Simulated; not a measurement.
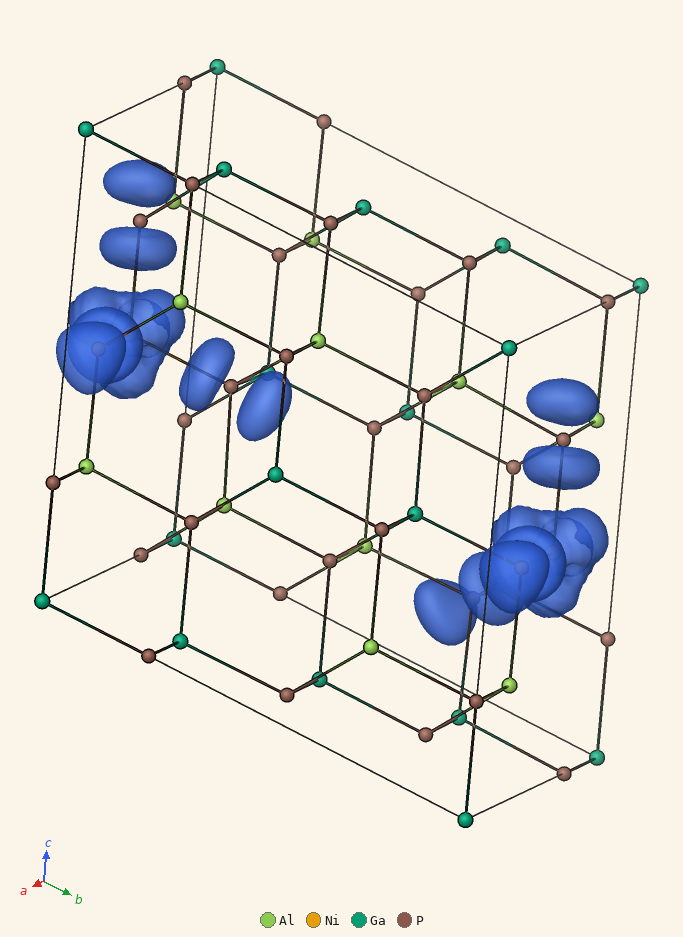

Figure. Al8Ga7NiP16 (cell with a defect). Isosurface of the magnetisation density (up minus down) at +0.03 e/Å³ (blue), seen slightly off an axis. Sticks mark near contacts.

Spin-polarised.

Level of theory: DFT PBE, scalar-relativistic, plane waves, PAW.

Where is the spin, and how is it ordered?

The largest spin moments sit on Ni: +1.1 μB in one cell of 32 atoms, with smaller moments on other sites: P (up to +0.12 μB): with much of the spin spread outside that site. The cell of the calculation (32 atoms) carries 3.0 μB of net spin moment.

Time and hardware: the PBE relaxation behind this (32 atoms in its input) needed 2.7 min on 4 threads of Arm Neoverse V2, with a peak memory of 2.2 GiB. The host was shared, so the time is rough. The program was a development build.
